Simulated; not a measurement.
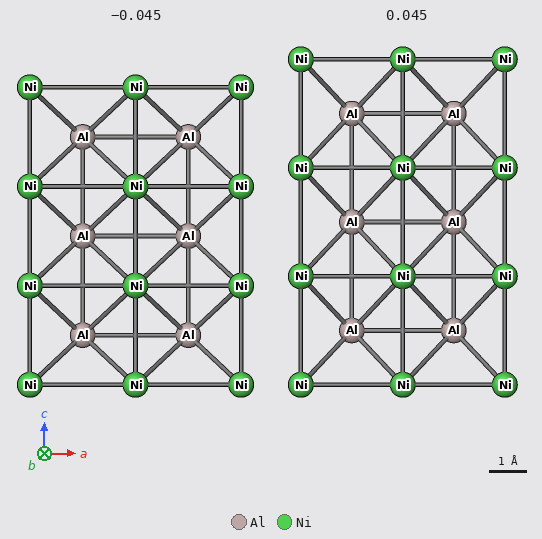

A crystal of AlNi (set up in Pm-3m), under uniaxial strain along c (a, b relaxed, atoms fixed by symmetry), with energies (extrapolated to zero smearing) counted from the relaxed crystal, which is the row at zero. The picture shows the first and the last member. A ball-and-stick model of the cell of the calculation, repeated 2 × 1 × 3 with one cell outlined, seen along the b axis.

Computed with an electronic-structure code: DFT PBEsol, scalar-relativistic, plane waves, PAW. Set-up: plane-wave cutoff 420 eV; k-point mesh 18 × 18 × 18; occupations gaussian; smearing width 0.1 eV; no spin polarisation; force threshold 0.008 eV/Å.

```json
{"strain": "−0.045", "energy (meV/atom)": "10.36", "a (Å)": "2.913", "c (Å)": "2.734"}
{"strain": "−0.03", "energy (meV/atom)": "4.20", "a (Å)": "2.896", "c (Å)": "2.776"}
{"strain": "−0.015", "energy (meV/atom)": "?", "a (Å)": "?", "c (Å)": "?"}
{"strain": "0.0", "energy (meV/atom)": "0.00", "a (Å)": "2.862", "c (Å)": "2.862"}
{"strain": "0.015", "energy (meV/atom)": "0.73", "a (Å)": "2.845", "c (Å)": "2.905"}
{"strain": "0.03", "energy (meV/atom)": "2.84", "a (Å)": "2.828", "c (Å)": "2.948"}
{"strain": "0.045", "energy (meV/atom)": "6.39", "a (Å)": "2.812", "c (Å)": "2.991"}
```

Fill in the missing row.

Answer. A parabola through three neighbouring rows (−0.045, −0.03, 0.0) gives, with Lagrange weights, (−0.3333)(10.36) + (1.0000)(4.20) + (0.3333)(0.00) = 0.75 meV/atom. The calculation gives 0.87 meV/atom (a = 2.879 Å, c = 2.819 Å). The estimate is 0.12 meV/atom too low. From the first member to the last: Ni–Ni 2.734 → 2.991 Å, Al–Al 2.734 → 2.991 Å, Ni–Ni 2.913 → 2.812 Å.

The whole series:

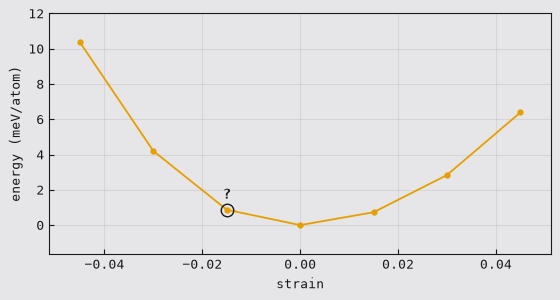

Wall times with 2 atoms in the input, where recorded: PBEsol single point, 3.2 s on one thread of Arm Neoverse V2; PBEsol cell relaxation (6 runs), 23 to 37 s each on one thread of Intel Xeon 6975P-C (Granite Rapids). Launch command: `dft run input.yaml --threads 1 --pin off --max-ram 2560MiB --backend cpu --events-out ev --progress --plain --runs-dir out`. Each time covers all that its run computed. The hosts were shared, and the program was a development build.
